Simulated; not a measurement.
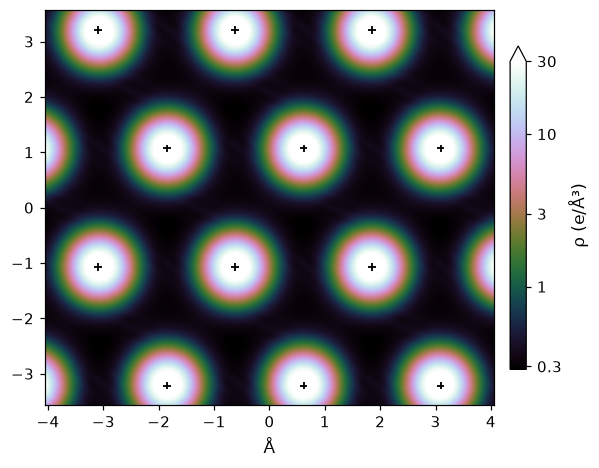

The valence electron density on a plane through atoms (crosses mark nuclei in the plane).

Computed with DFT r2SCAN, scalar-relativistic, plane waves, PAW.

Candidates:
A. Co, a = 2.47 Å, b = 2.47 Å, c = 4.03 Å, α = 90.00°, β = 90.00°, γ = 120.00°. Space group P-3m1; a cell that goes back to a database of computed crystals (as listed there, or changed since), not necessarily the ambient phase; spin-polarised.
B. Pt, a = 3.14 Å, b = 3.14 Å, c = 3.14 Å, α = 90.00°, β = 90.00°, γ = 90.00°. Space group Im-3m; a cell that goes back to a database of computed crystals (as listed there, or changed since), not necessarily the ambient phase.
C. Ge, a = 6.92 Å, b = 2.87 Å, c = 5.00 Å, α = 90.00°, β = 130.23°, γ = 90.00°. Space group C2/c; a structure from a database of computed crystals, not necessarily the ambient phase; changed on purpose from its base cell (strain -0.1000 x Voigt [0, 0, 0, 0, 0, 1], atoms carried along).

Which candidate gave the map?

Candidate A: Co on the (001) plane of the conventional cell, which holds Co. Co–Co (2.47 Å): ρ is about 0.37 e/Å³ halfway.

Wall time of the runs: r2SCAN cell relaxation (2 runs), 83 s to 3.9 min each; r2SCAN single point (2 atoms), 5.8 min. They ran on one thread of Arm Neoverse V2 or Intel Xeon at 2.5 GHz (Skylake/Cascade Lake). Each time covers all that its run computed. The hosts were shared, so the times are rough. The program was a development build.
